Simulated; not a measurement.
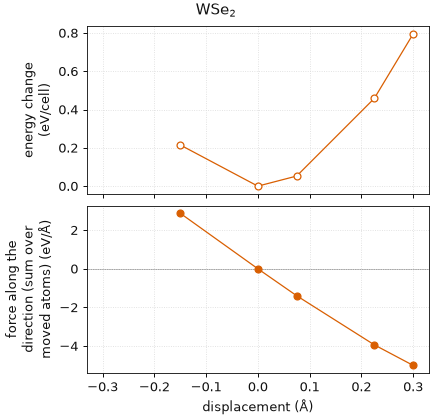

The plot gives the computed energy change and force along the direction (sum over moved atoms) against displacement for WSe₂, space group P-6m2 (No. 187).

Structure:
```xyz
3
Lattice="3.3179 0.0000 0.0000 -1.6590 2.8734 0.0000 0.0000 0.0000 16.6581" Properties=species:S:1:pos:R:3 pbc="T T T"
W     0.0000    0.0000    0.0000
Se    0.0000    1.9156    1.6623
Se    0.0000    1.9156   14.9959
```

Computed with an electronic-structure code: all atoms of one element of a crystal moved along a line, all else fixed, by plane-wave density functional theory with PAW datasets, free energies less that of the undisturbed cell; scalar-relativistic. Level: r2SCAN, no spin polarisation.

```
       setting                                         value
   wave cutoff                                        500 eV
        k mesh                                       12×12×2
   occupations                                      Gaussian
smearing width                                       0.05 eV
       k shift                        (0, 0, 0) (mesh steps)
         start                                      as given
 moved element                                            Se
     direction  (0.7071, -0.7071, 0) (Cartesian unit vector)
```

The points at displacement −0.300 Å and −0.225 Å are left out of the plot. What values does the calculation give there?

```
displacement (Å)  energy change (eV/cell)  force along the direction (sum over moved atoms) (eV/Å)
          -0.300                   0.8580                                                      5.7
          -0.225                   0.4842                                                      4.3
```

Keep in mind: reference crystal is not relaxed.

Timing: 7 of the runs behind this (r2SCAN single point; inputs of 3 atoms) needed 78 s to 3 min of wall time each (median 2.8 min), on one thread of Intel Xeon at 2.5 GHz (Skylake/Cascade Lake). Launch command: `dft run input.yaml --threads 1 --pin off --max-ram 2560MiB --backend cpu --events-out ev --progress --plain --runs-dir out`. The hosts were shared with other jobs. The program was a development build.
